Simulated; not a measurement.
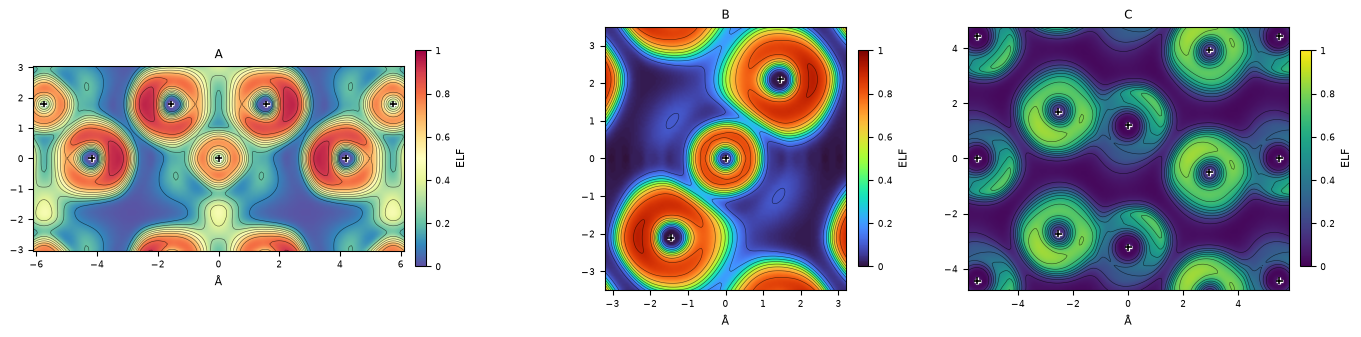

The ELF of 3 systems, each on a plane through atoms (crosses mark nuclei in the plane).

Computed with an electronic-structure code, DFT PBE+D3(BJ), scalar-relativistic, plane waves, PAW.

System 1: ZrS2, the (110) plane of the conventional cell. Space group P-3m1; a cell that goes back to a database of computed crystals (as listed there, or changed since), not necessarily the ambient phase.

```cif
data_structure
_symmetry_space_group_name_H-M 'P 1'
_symmetry_Int_Tables_number 1
_cell_length_a 3.6351
_cell_length_b 3.6351
_cell_length_c 5.7204
_cell_angle_alpha 90.000
_cell_angle_beta 90.000
_cell_angle_gamma 120.000
_cell_volume 65.46
loop_
_atom_site_label
_atom_site_type_symbol
_atom_site_fract_x
_atom_site_fract_y
_atom_site_fract_z
_atom_site_occupancy
Zr1 Zr 0.00000 0.00000 0.00000 1
S1 S 0.66667 0.33333 0.74473 1
S2 S 0.33333 0.66667 0.25527 1
```

System 2: MoS2, the (110) plane of the conventional cell. Space group P6₃/mmc; computed pressure about 6 GPa in this cell; computed without spin polarisation.

```
CELL_PARAMETERS angstrom
3.10358 0.00000 0.00000
-1.55179 2.68778 0.00000
0.00000 0.00000 11.50783
ATOMIC_POSITIONS crystal
Mo 0.33333 0.66667 0.25000
Mo 0.66667 0.33333 0.75000
S 0.33333 0.66667 0.61363
S 0.66667 0.33333 0.11363
S 0.33333 0.66667 0.88637
S 0.66667 0.33333 0.38637
```

System 3: GeSe, the (110) plane of the calculation cell. Space group Pnma.

Q: Match each panel to its system.

A: Panel A is system 2, MoS2: the plane holds Mo and S. Mo–S (2.38 Å): the ELF peaks at about 0.85 in the valence shell of S, 0.8 Å from its nucleus, and is about 0.45 at the midpoint. Panel B is system 1, ZrS2: the plane holds Zr and S. Zr–S (2.56 Å): the ELF peaks at about 0.85 in the valence shell of S, 0.8 Å from its nucleus, and is about 0.40 at the midpoint. Panel C is system 3, GeSe: the plane holds Ge and Se. Ge–Se (2.58 Å): the ELF is about 0.70 at the midpoint.

Wall times: PBE+D3(BJ) cell relaxation (2 runs, 3 to 6 atoms), 4.6 to 14 s each on 1 to 2 threads of Intel Xeon 6975P-C (Granite Rapids); PBE+D3(BJ) single point (16 atoms), 18 s on 2 threads of AMD EPYC (Zen 3). Launch command of the longest: `dft run input.yaml --threads 2 --pin off --max-ram 5120MiB --backend cpu --events-out ev --progress --plain --runs-dir out`. This isn't a like-for-like benchmark. The hosts were shared, and the program was a development build.
